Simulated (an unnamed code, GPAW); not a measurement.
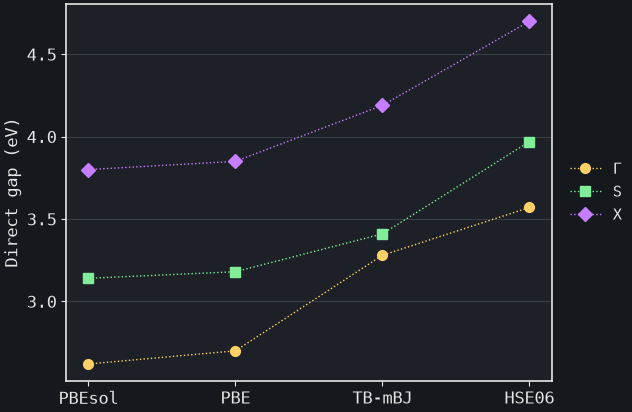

Direct gap at each named k point, by several methods on one cell of SnO, space group Pmn2_1, 4 atoms in the cell; a = 3.36 Å, b = 5.67 Å, c = 4.22 Å, α = 90.00°, β = 90.00°, γ = 90.00°. All runs are without spin-orbit coupling and carry no moments. In reduced coordinates of the cell that was run, S is (−0.5, 0, −0.5) and X is (−0.5, 0, 0). The smallest gap is indirect or lies off these points.

```
method  program  Γ (eV)  S (eV)  X (eV)
PBEsol  unnamed    2.62    3.14    3.80
   PBE  unnamed    2.70    3.18    3.85
TB-mBJ     GPAW    3.28    3.41    4.19
 HSE06  unnamed    3.57    3.97    4.70
```

Q: What does PBE0 give? It was run as: PBE0, unnamed-code PAW, 6×4×4 k mesh, 420 eV cutoff, Fermi-Dirac smearing of 0.05 eV (unnamed code).

A: PBE0 keeps the long-range exact exchange that HSE06 screens off, so it lies above HSE06, here by 0.69 eV at Γ. PBE0 gives 4.26 eV at Γ, 4.66 eV at S and 5.42 eV at X, which is +1.56 eV from PBE at Γ.

Q: Does PBE0 open these direct gaps by one amount over PBE?

A: The shifts are +1.56 eV at Γ, +1.48 eV at S and +1.57 eV at X, and at points that aren't plotted +1.93 eV (Y): over the named points that both runs hold, a spread of 0.45 eV on a mean of 1.63 eV, so one shift describes them only roughly.

Q: How do the methods rank at Γ?

A: From low to high: PBEsol 2.62, PBE 2.70, TB-mBJ 3.28, HSE06 3.57, PBE0 4.26 eV.

Settings. PBEsol: unnamed-code PAW, 8×5×6 k mesh, 420 eV cutoff, Fermi-Dirac smearing of 0.05 eV (unnamed code). PBE: unnamed-code PAW, 8×5×6 k mesh, 420 eV cutoff, Fermi-Dirac smearing of 0.05 eV (unnamed code). TB-mBJ: GPAW PAW data sets for LDA (gpaw-data 1.2.1), 6×4×4 k mesh, 800 eV cutoff, Fermi-Dirac smearing of 0.05 eV (GPAW). HSE06: unnamed-code PAW, 6×4×4 k mesh, 420 eV cutoff, Fermi-Dirac smearing of 0.05 eV (unnamed code).

These are five of the 8 methods that were run on this cell. The runs come from different programs and meshes, which adds differences of its own. The usual form of SnO is litharge (tetragonal). PBEsol, TB-mBJ, HSE06 and PBE0: the PAW data sets were made with another functional. LDA, GGA and most meta-GGA functionals understate gaps. HSE06 and PBE0: the k mesh is thin for exact exchange. TB-mBJ: this is a model potential built to give gaps, with no total energy. Over all k points computed the smallest gap is 1.43 eV in PBEsol (mesh alone), 1.50 eV in PBE (mesh alone), 2.07 eV in TB-mBJ (mesh alone), 2.09 eV in HSE06 and 2.75 eV in PBE0, and a mesh with an odd division can miss a smaller one. In reduced coordinates of the cell that was run, Y is (0, 0, −0.5).

Wall time of the runs with 4 atoms in the input: PBE single point in the unnamed code, 3.7 s on 2 threads; PBEsol single point in the unnamed code, 5.2 s on one thread; HSE06 band structure in the unnamed code, 80 s on one NVIDIA H100 GPU, with 2 threads; PBE0 band structure in the unnamed code, 93 s on one NVIDIA H100 GPU, with 2 threads. They ran on 1 to 2 threads of various AMD EPYC, Arm Neoverse and Intel Xeon processors, plus one NVIDIA H100 GPU for 2 of the runs. The hosts were shared, and the unnamed code was a development build.
